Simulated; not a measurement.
Run report: Al₃Ni₂, single-point calculation

The run: single-point calculation of Al₃Ni₂ (P-3m1, 5 atoms in the cell). Method and program: DFT r2SCAN, scalar-relativistic, plane waves, PAW, no spin polarisation.

The structure derives from a Materials Project entry. It belongs to a series of runs on one base structure; here: strain +0.000 along x and y, +0.050 along z, atoms carried along. Figures and captions count atoms from 1; the log counts them from 0 in places.

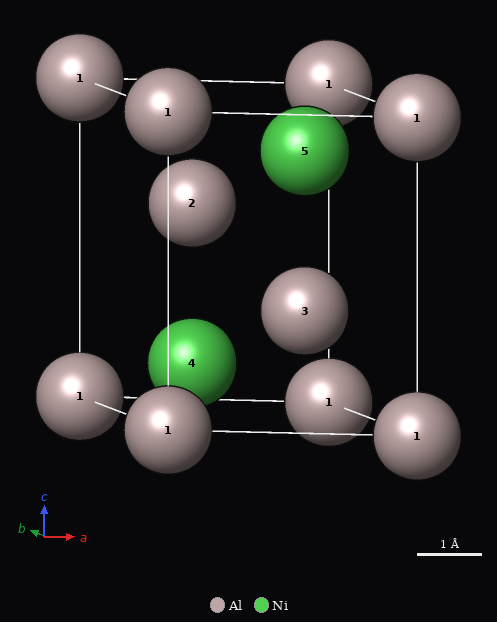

*The input geometry (spheres-only view of the cell of the calculation, seen slightly off an axis; atoms are numbered from 1 in the order of the input). An atom can appear more than once, as a periodic image.*

Key numbers:

```tsv
quantity	value
outcome	converged
space group (tolerance 0.01 Å)	P-3m1 (164)
electrons treated	45
free energy	−13314.8810 eV
Fermi energy	10.595 eV
gap on the k-point mesh	none (metallic)
pressure	−6.42 GPa
largest force (length of the vector)	0.148 eV/Å
hardware	2 threads of AMD EPYC (Zen 3), 189 GiB of memory available, shared host
wall time	58 s (CPU time 1.9 min)
peak memory	0.72 GiB
```

Notes:

The run has no spin polarisation, so a magnetic state may lie lower.

Input:
```yaml
crystal:
  lattice:
    - [4.0067213623, 0.0, 0.0]
    - [-2.0033606812, 3.4699224857, 0.0]
    - [0.0, 0.0, 5.1046033833]
  atoms:
    - { symbol: Al, position: [0.0, 0.0, 0.0] }
    - { symbol: Al, position: [0.3333333333, 0.6666666667, 0.6484376367] }
    - { symbol: Al, position: [0.6666666667, 0.3333333333, 0.3515623633] }
    - { symbol: Ni, position: [0.3333333333, 0.6666666667, 0.1462123372] }
    - { symbol: Ni, position: [0.6666666667, 0.3333333333, 0.8537876628] }
basis:
  ecutwfc: 500
kpoints:
  mp_grid: { grid: [12, 12, 10] }
hamiltonian:
  xc: r2scan
scf:
  occupations: { method: gaussian, width: 0.15 }
output:
  forces: true
  stress: true
  eigenvalues: true
  write_density: true
  write_potential: true
  elf: true
  volumetric_format: npy
```

Run as:
```bash
dft run input.yaml --threads 2 --pin off --max-ram 5120MiB --backend cpu --events-out ev --progress --plain --runs-dir out
```

Log:
```
Engine: dft, x86_64-unknown-linux-gnu
Pseudopotentials: kind: paw
Pseudopotential: Al, paw, valence charge 3, recommended cutoff 500 eV (meta_gga), Al.paw
Pseudopotential: Ni, paw, valence charge 18, recommended cutoff 500 eV (meta_gga), Ni.paw
Functional definition: r2SCAN
  parameter k0 = 0.174
  parameter k1 = 0.065
  parameter a1 = 4.9479
  exchange = r2scan_x(k0 = k0, k1 = k1, a1 = a1)
  correlation = r2scan_c
Crystal: 5 atoms, lattice volume = 70.969 Å³
Basis set: ecut = 500 eV, 1813 PW (Γ), exchange–correlation on 120×120×160 points (64 copies of the dense FFT grid, shifted against one another)
Bands: 28, of which v1, the nominal top of the filled ones, is band 23 counted from 1 (22 counted from 0)
Symmetry: 12 space group operations
Space group: P-3m1 (ITA 164), of the structure as read, at distance tolerance 4.1e-5 Å
k-points: 162 of 1440
Non-local potential: Al, projectors of the file, l = 0: 2, l = 1: 2, l = 2: 1
Non-local potential: Ni, projectors of the file, l = 0: 3, l = 1: 2, l = 2: 3, l = 3: 1
PAW form: soft (Blöchl's): semilocal exchange-correlation on the pseudo side does not see the compensation charge
PAW frozen core: Al, regenerated for the run's functional (the file was generated under x = pbe(κ = 0.804, μ = 0.2195149727645171), c = pbe(β = 0.06672455060314922))
PAW frozen core: Ni, regenerated for the run's functional (the file was generated under x = pbe(κ = 0.804, μ = 0.2195149727645171), c = pbe(β = 0.06672455060314922))
PAW one-centre angular grid: Al, 302 points (default); XC on 160 Gauss nodes
PAW one-centre angular grid: Ni, 590 points (default); XC on 160 Gauss nodes
Initial density: superposition of atomic densities (neutral atoms: chi_scale 0, normalization atom), corrected by the library's trained network
Initial wavefunctions: pseudopotential atomic-orbital guess
Functional: x = r2scan, c = r2scan; τ floored in thin density (d = 2e-4 eV/Å³)
SCF iter   1: F=—  HF=-13314.803951 eV  |F-HF|=—  |Δ(HF+E_count)|=         —  Δρ=2.82e-2  dr2=5.16e-1  dr2_τ=1.17e-1  ethr=1.77e-3  ⟨swp⟩=6.0  Hψ=20371  notcnv=0
preconditioner: auto → Kerker (q_TF=auto, 2.529 Å⁻¹)  [metal: Δε(μ)=0.026 eV  Ē_g=6.894 eV  σ=0.150 eV  W_gap=0.10  n_scr=22 (ndim 8)  ℏωp=23.7 eV  f_vac=0.000  D(μ)=1.28/eV (n_scr^D=2)]
SCF iter   2: F=—  HF=-13314.953465 eV  |F-HF|=—  |Δ(HF+E_count)|=   1.50e-1  Δρ=3.45e-2  dr2=4.92e-1  dr2_τ=2.87e-3  ethr=1.15e-3  ⟨swp⟩=2.6  Hψ=8687  notcnv=0  defer=175
SCF iter   3: F=—  HF=-13314.885273 eV  |F-HF|=—  |Δ(HF+E_count)|=   6.82e-2  Δρ=3.15e-3  dr2=1.13e-2  dr2_τ=8.83e-5  ethr=1.09e-3  ⟨swp⟩=2.0  Hψ=6599  notcnv=0  defer=175
SCF iter   4: F=—  HF=-13314.880882 eV  |F-HF|=—  |Δ(HF+E_count)|=   4.39e-3  Δρ=3.19e-3  dr2=4.08e-3  dr2_τ=2.62e-5  ethr=2.52e-5  ⟨swp⟩=2.0  Hψ=8263  notcnv=0  defer=171
SCF iter   5: F=—  HF=-13314.880932 eV  |F-HF|=—  |Δ(HF+E_count)|=   4.93e-5  Δρ=6.08e-4  dr2=2.91e-4  dr2_τ=2.43e-5  ethr=9.06e-6  ⟨swp⟩=2.8  Hψ=7930  notcnv=0  defer=171
SCF iter   6: F=—  HF=-13314.880942 eV  |F-HF|=—  |Δ(HF+E_count)|=   1.01e-5  Δρ=9.74e-4  dr2=4.05e-4  dr2_τ=2.18e-6  ethr=6.46e-7  ⟨swp⟩=2.0  Hψ=6542  notcnv=0  defer=171
SCF iter   7: F=—  HF=-13314.880978 eV  |F-HF|=—  |Δ(HF+E_count)|=   3.66e-5  Δρ=8.81e-5  dr2=6.14e-6  dr2_τ=6.49e-8  ethr=6.46e-7  ⟨swp⟩=2.4  Hψ=6508  notcnv=0  defer=171
SCF iter   8: F=—  HF=-13314.880980 eV  |F-HF|=—  |Δ(HF+E_count)|=   2.08e-6  Δρ=4.04e-5  dr2=1.24e-6  dr2_τ=1.04e-8  ethr=1.37e-8  ⟨swp⟩=2.5  Hψ=7412  notcnv=0  defer=171
SCF iter   9: F=-13314.880980 eV  HF=-13314.880980 eV  |F-HF|=3.81e-8  |Δ(HF+E_count)|=  1.49e-10  Δρ=9.06e-6  dr2=8.15e-8  dr2_τ=2.29e-9  ethr=2.22e-10  ⟨swp⟩=11.6  Hψ=36633  notcnv=0
SCF 1 converged in 9 iterations: F = -13314.880980 eV  dr2 = 8.15e-8
  greatest PAW one-centre occupation: 1.001 electrons in one spin orbital (limit 2), on the Ni atom at site 4 (counted from 0), in its partial waves of l = 1
```

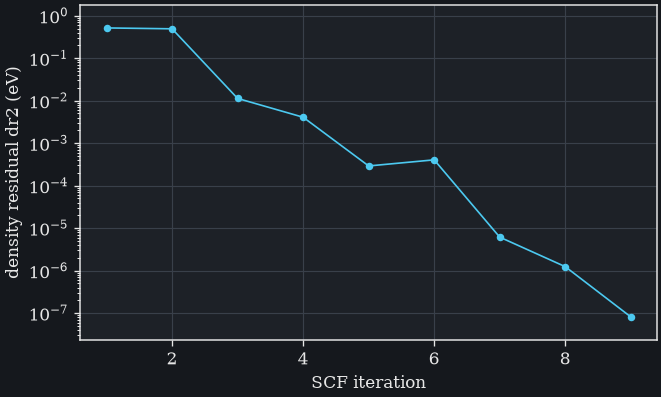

*Convergence of the self-consistent field: density residual dr2 against the SCF iteration.*

The residual falls almost steadily, with no more than small rises.

```
SCF converged after 9 iterations
Free energy (F): -13314.880980 eV
Harris-Foulkes:  -13314.880980 eV  (|F-HF|=3.81e-8)
Internal energy: -13314.866804 eV  (E = F + TS)
E sigma→0 (E₀):  -13314.873892 eV
Entropy (-TS):   -0.014176 eV (-2.835 meV/atom)
Fermi energy:    10.595172 eV
--- Per-component energies (eV) ---
  E_band       = -834.591023
  E_kinetic    = 640.381187
  E_local      = -10427.818522  (includes V_loc(G=0)·N_el)
  E_nonlocal   = 1307.709198
  E_hartree    = 4545.325579
  E_xc         = -269.709758
  E_vxc        = -331.351332  (∫ρ·V_xc dr)
  E_paw        = -4710.033650  (= ΣΔE_a)
  E_vpaw       = -1136.154857  (= ΣTr[D̂ρ^β])
  E_aug_tail   = 0.000464  (compensation charges beyond the density's cutoff)
  E_vtau       = 22.021546  (kinetic-family band-sum trace: ∫τ·v_τ [+ j·A + Jᵃ·Aᵃ] dr)
  E_ewald      = -4399.940841
  E_core_change = -0.780461  (= ΣΔE_core)
  E_smearing   = -0.014176  (= −TS)
  E_closure    = 0.000000  (closes the sum)
  Σ components = -13314.880980   (vs F -13314.880980, Δ=0.00e0)
--- Forces (eV/Å), atoms counted from 1 ---
  atom   1  Al    -0.00000000     0.00000000     0.00000000
  atom   2  Al     0.00000000    -0.00000000     0.14756500
  atom   3  Al    -0.00000000     0.00000000    -0.14756500
  atom   4  Ni    -0.00000000     0.00000000     0.01727918
  atom   5  Ni     0.00000000    -0.00000000    -0.01727918
  max |Σ_I F_I| component: 2.78e-17 eV/Å
--- Stress (GPa, compression-positive) ---
       -3.291664       0.000000      -0.000000
        0.000000      -3.291664       0.000000
       -0.000000       0.000000     -12.674447
  P = ⅓ Tr σ = -6.4193 GPa (-64.193 kbar)
--- Band table (eV; the first three rows and the last of 162) ---
  k-point 0: bands = ["-96.3417", "-96.3373", "-55.2742", "-55.2674", "-55.2674", "-55.2602", "-55.2495", "-55.2495", "-0.2296", "5.0471", "5.3928", "7.0426", "7.0426", "7.6916", "7.6916", "8.5161", "8.5161", "8.7997", "9.0132", "9.0132", "9.3349", "12.1073", "12.1073", "14.0483", "14.0483", "15.6997", "15.7466", "17.6189"]
  k-point 1: bands = ["-96.3417", "-96.3373", "-55.2742", "-55.2674", "-55.2674", "-55.2602", "-55.2495", "-55.2495", "-0.1716", "4.3760", "5.9557", "7.0352", "7.0352", "7.6838", "7.6838", "8.5345", "8.5345", "8.7606", "9.0131", "9.0131", "9.5942", "12.1715", "12.1715", "14.0721", "14.0721", "15.6485", "15.8162", "17.0309"]
  k-point 2: bands = ["-96.3417", "-96.3373", "-55.2742", "-55.2674", "-55.2674", "-55.2602", "-55.2495", "-55.2495", "0.0005", "3.5488", "6.4656", "7.0164", "7.0164", "7.6633", "7.6633", "8.5873", "8.5873", "8.7185", "9.0076", "9.0076", "10.2832", "12.3626", "12.3626", "14.1354", "14.1354", "15.5800", "15.9359", "16.2107"]
  k-point 161: bands = ["-96.3395", "-96.3395", "-55.2744", "-55.2744", "-55.2704", "-55.2514", "-55.2514", "-55.2469", "4.6566", "4.8611", "4.8611", "5.3244", "5.3244", "6.2564", "7.9833", "7.9833", "8.0905", "8.6471", "8.8235", "8.8235", "8.9392", "9.2014", "9.2014", "10.5209", "16.4128", "17.2279", "17.2279", "18.2885"]
```

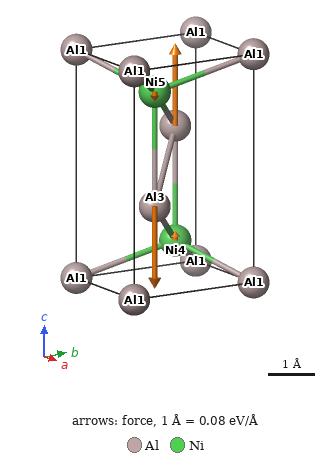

*Forces on the atoms as orange arrows (ball-and-stick view of the cell of the calculation, seen slightly off an axis; atoms are numbered from 1 in the order of the input).*

The largest act on Al2, Al3 (0.15 eV/Å). The geometry is not a stationary point of this energy.

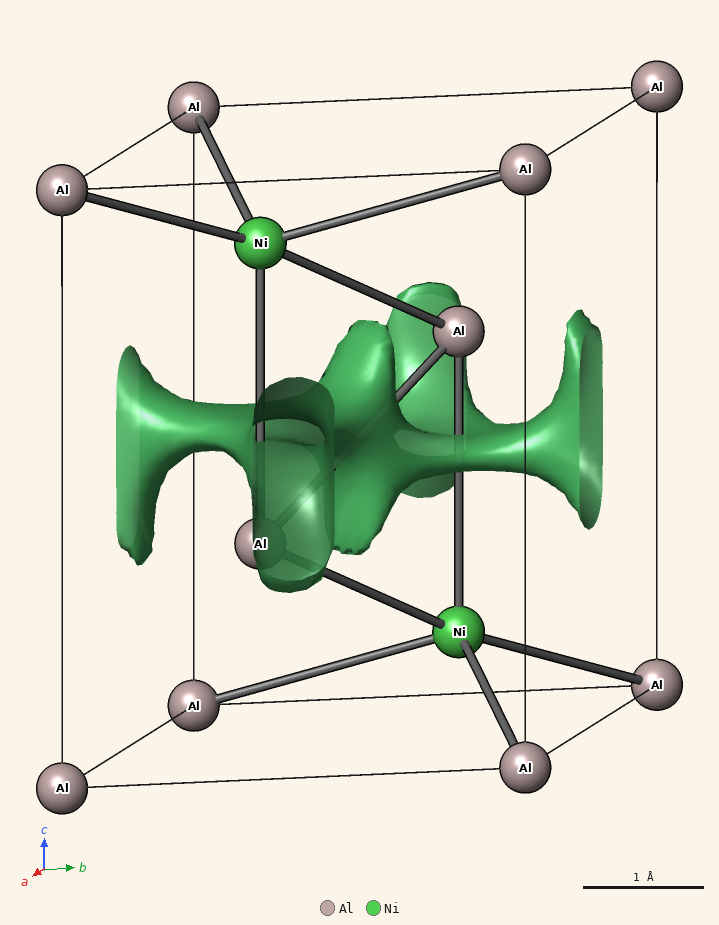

*Isosurface of the electron localisation function at 0.65 (green), seen slightly off an axis. Only the valence region is drawn (cores and ρ < 0.01 e/Å³ removed). Sticks mark near contacts. The outline is the cell set on symmetry axes.*

Values along some short contacts: Al–Ni (2.43 Å): the ELF is about 0.40 at the midpoint, as expected for nearly free electrons, as in a simple metal. Ni–Ni (2.75 Å): the ELF is about 0.35 at the midpoint; no shared electron pair. In a PAW calculation such maps are meaningful between the atoms, not at the nuclei.

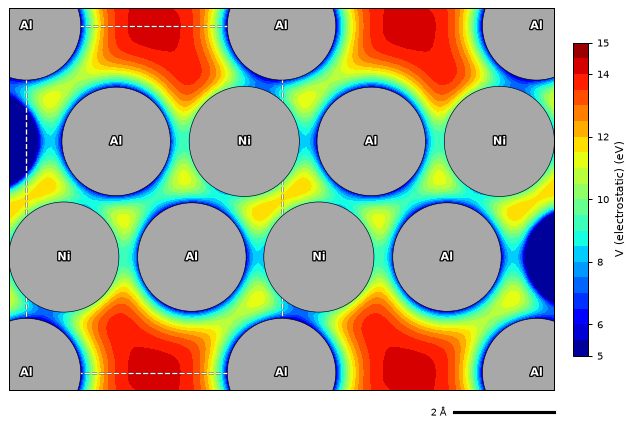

*Electrostatic potential (local pseudopotential plus Hartree) felt by an electron on the (110) plane of the conventional cell. Grey discs, where drawn, cover atomic cores.*

Outside the cores the potential energy rises away from the atoms and is highest about 2.4 Å from the nearest atoms; outside the discs it spans about 9 eV, and its zero is arbitrary.

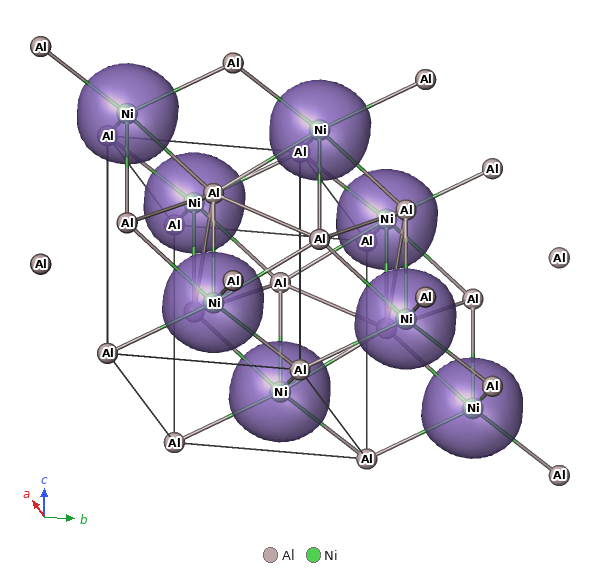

*Isosurface of the valence electron density at 0.4 e/Å³ (purple), seen at an oblique angle. Sticks mark near contacts. The outline is the cell set on symmetry axes.*

At this value the density breaks into separate islands; it holds about 70 % of the electrons treated as valence (semicore included). It is pinched off along the Al–Ni (2.43 Å), Ni–Ni (2.75 Å), Al–Al (2.77 Å) and Al–Ni (2.54 Å) contacts. On the grid the lowest density along these lines, outside the cores, is 0.27 e/Å³ (Al–Ni, 2.43 Å), 0.26 e/Å³ (Ni–Ni, 2.75 Å), 0.22 e/Å³ (Al–Al, 2.77 Å) and 0.25 e/Å³ (Al–Ni, 2.54 Å).
